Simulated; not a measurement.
# AlGaN2: 7 runs along one coordinate

System: AlGaN2 (P-4m2, 4 atoms in the cell).
Method: DFT LDA, scalar-relativistic, plane waves, PAW, no spin polarisation.

The 7 runs differ only in the geometry, by a shift of atoms along one path in a fixed cell. The shift s is measured from run 4: N4 moves along the Cartesian direction (0.00, 0.00, −1.00), and N3 with it in fixed proportion. The structure derives from a Materials Project entry.

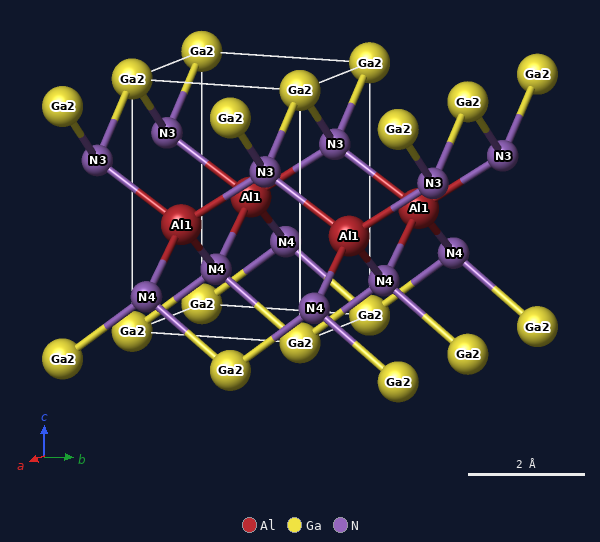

Figure 1. The structure of run 4 (ball-and-stick view of the cell of the calculation, repeated 2 × 2 × 1, seen slightly off an axis; atoms are numbered from 1 in the order of the input). An atom can appear more than once, as a periodic image.

### Input of run 4
```yaml
crystal:
  lattice:
    - [3.1408770487, 0.0, 0.0]
    - [0.0, 3.1408770487, 0.0]
    - [0.0, 0.0, 4.42383794]
  atoms:
    - { symbol: Al, position: [0.5, 0.5, 0.5] }
    - { symbol: Ga, position: [0.0, 0.0, 0.0] }
    - { symbol: "N", position: [0.5, 0.0, 0.7314833681] }
    - { symbol: "N", position: [0.0, 0.5, 0.2685166319] }
basis:
  ecutwfc: 420
kpoints:
  mp_grid: { grid: [8, 8, 6] }
hamiltonian:
  xc: lda
scf:
  occupations: { method: gaussian, width: 0.05 }
output:
  forces: true
  stress: true
  eigenvalues: true
```

Command:
```bash
dft run input.yaml --threads 2 --pin off --max-ram 5120MiB --backend cpu --events-out ev --progress --plain --runs-dir out
```

Lattice vectors (Å) and fractional positions of run 4:
```
   3.140877    0.000000    0.000000
   0.000000    3.140877    0.000000
   0.000000    0.000000    4.423838
Al  0.500000  0.500000  0.500000
Ga  0.000000  0.000000  0.000000
N   0.500000  0.000000  0.731483
N   0.000000  0.500000  0.268517
```

Run 3 differs from it as follows:
```diff
-    - { symbol: "N", position: [0.5, 0.0, 0.7314833681] }
-    - { symbol: "N", position: [0.0, 0.5, 0.2685166319] }
+    - { symbol: "N", position: [0.5, 0.0, 0.7247019262] }
+    - { symbol: "N", position: [0.0, 0.5, 0.2752980738] }
```

### Results, with one run withheld

| run | shift s of N4 (Å) | free energy per atom, from the lowest run given (meV) | pressure (GPa) | gap on the mesh (eV) | force along the path (eV/Å) |
| --- | --- | --- | --- | --- | --- |
| 1 | −0.0900 | 88.21 | −2.60 | 2.56 | 5.976 |
| 2 | −0.0600 | 48.45 | −3.61 | 2.66 | 4.620 |
| 3 | −0.0300 | ? | ? | ? | ? |
| 4 | 0.0000 | 0.00 | −4.80 | 2.81 | 1.823 |
| 5 | 0.1200 | 31.68 | −3.78 | 2.86 | −3.958 |
| 6 | 0.1350 | 47.89 | −3.34 | 2.82 | −4.686 |
| 7 | 0.1500 | 66.82 | −2.81 | 2.79 | −5.412 |

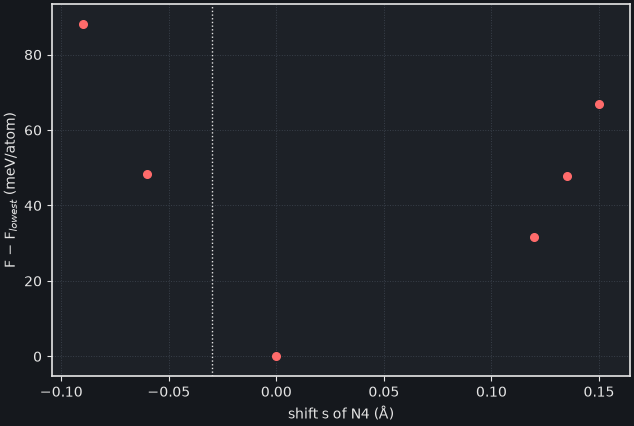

Figure 2. Free energy per atom of the runs given; the dotted line marks run 3.

Estimate the energy of run 3 from the others.

A cubic polynomial in the coordinate, fitted to the 6 runs given, misses them by at most 0.07 meV per atom. With x = s − 0.0425, it reads F = −8.5199 + 51.449 x + 5979.1 x² + 597.19 x³ (meV per atom). At run 3 it gives 18.95 meV per atom, and the run itself gives 18.98. The slope of the fit gives a force −dF/ds of 3.224 eV/Å along the path (summed over the atoms that move), and the printed forces give 3.234 eV/Å. The fit has its minimum at s = 0.0382 Å. The gap on the mesh lies between 2.56 eV (run 1) and 2.86 eV (run 5); run 3 has 2.75 eV. These are gaps of this functional on this mesh, which can miss the band edges; they aren't the measured gap.

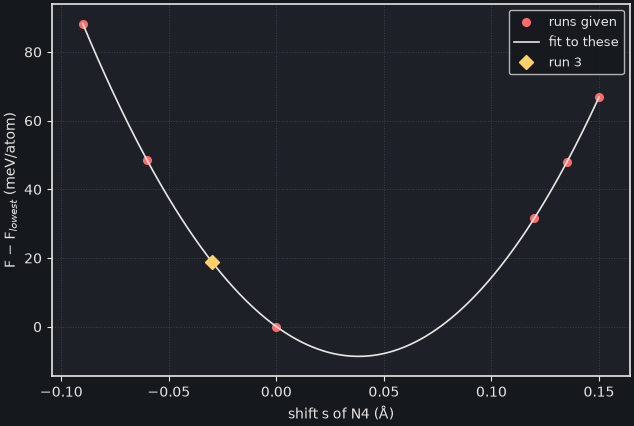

Figure 3. The fit and the withheld run.

### Output, shortened to warnings, some set-up lines, iterations and results (run 3)
```
Basis set: ecut = 420 eV, 855 PW (Γ)
Symmetry: 8 space group operations
k-points: 60 of 384 (time reversal used)
Initial density: superposition of atomic densities (neutral atoms: chi_scale 0, normalization atom), corrected by the library's trained network
[...]
SCF iter   1: F=—  HF=-4971.781420 eV  |F-HF|=—  |Δ(HF+E_count)|=         —  Δρ=1.17e-2  dr2=6.07e-2  ethr=1.77e-3  ⟨swp⟩=5.4  Hψ=5039  notcnv=0
SCF iter   2: F=—  HF=-4971.764657 eV  |F-HF|=—  |Δ(HF+E_count)|=   1.68e-2  Δρ=3.06e-3  dr2=2.86e-3  ethr=2.33e-4  ⟨swp⟩=2.7  Hψ=2030  notcnv=0
SCF iter   3: F=—  HF=-4971.763724 eV  |F-HF|=—  |Δ(HF+E_count)|=   9.34e-4  Δρ=1.18e-3  dr2=2.12e-4  ethr=1.10e-5  ⟨swp⟩=2.7  Hψ=1637  notcnv=0
SCF iter   4: F=—  HF=-4971.763658 eV  |F-HF|=—  |Δ(HF+E_count)|=   6.60e-5  Δρ=2.08e-4  dr2=1.92e-5  ethr=8.14e-7  ⟨swp⟩=2.5  Hψ=1722  notcnv=0
SCF iter   5: F=—  HF=-4971.763640 eV  |F-HF|=—  |Δ(HF+E_count)|=   1.80e-5  Δρ=3.70e-5  dr2=3.39e-7  ethr=7.39e-8  ⟨swp⟩=2.0  Hψ=1789  notcnv=0
SCF iter   6: F=-4971.763640 eV  HF=-4971.763640 eV  |F-HF|=1.80e-8  |Δ(HF+E_count)|=   2.54e-8  Δρ=6.31e-6  dr2=2.46e-8  ethr=3.85e-10  ⟨swp⟩=5.0  Hψ=4668  notcnv=0
SCF 1 converged in 6 iterations: F = -4971.763640 eV  dr2 = 2.46e-8
SCF converged after 6 iterations
Free energy (F): -4971.763640 eV
Harris-Foulkes:  -4971.763640 eV  (|F-HF|=1.80e-8)
Internal energy: -4971.763640 eV  (E = F + TS)
E sigma→0 (E₀):  -4971.763640 eV
Fermi energy:    9.438704 eV
--- Per-component energies (eV) ---
  E_band       = -9.069096
  E_kinetic    = 405.483608
  E_local      = -2432.361652  (includes V_loc(G=0)·N_el)
  E_nonlocal   = 535.254867
  E_hartree    = 1094.960097
  E_xc         = -228.150285
  E_vxc        = -241.401353  (∫ρ·V_xc dr)
  E_paw        = -2597.255791  (= ΣΔE_a)
  E_vpaw       = -465.968815  (= ΣTr[D̂ρ^β])
  E_aug_tail   = 0.000100  (compensation charges beyond the density's cutoff)
  E_ewald      = -1751.638869
  E_core_change = 1.944285  (= ΣΔE_core)
  E_smearing   = -0.000000  (= −TS)
  E_closure    = 0.000000  (closes the sum)
  Σ components = -4971.763640   (vs F -4971.763640, Δ=0.00e0)
--- Forces (eV/Å), atoms counted from 1 ---
  atom   1  Al    -0.00000000     0.00000000     0.00000000
  atom   2  Ga    -0.00000000     0.00000000     0.00000000
  atom   3  N      0.00000000     0.00000000     1.61693215
  atom   4  N      0.00000000     0.00000000    -1.61693215
  max |Σ_I F_I| component: 6.94e-17 eV/Å
--- Stress (GPa, compression-positive) ---
       -3.504867       0.000000      -0.000000
        0.000000      -3.504867       0.000000
       -0.000000       0.000000      -6.010851
  P = ⅓ Tr σ = -4.3402 GPa (-43.402 kbar)
```

Time and hardware: 7 timed runs behind this (LDA single point; inputs of 4 atoms) needed 1.8 s of wall time each, on 2 threads of Arm Neoverse V2. The hosts were shared with other jobs. The program was a development build.
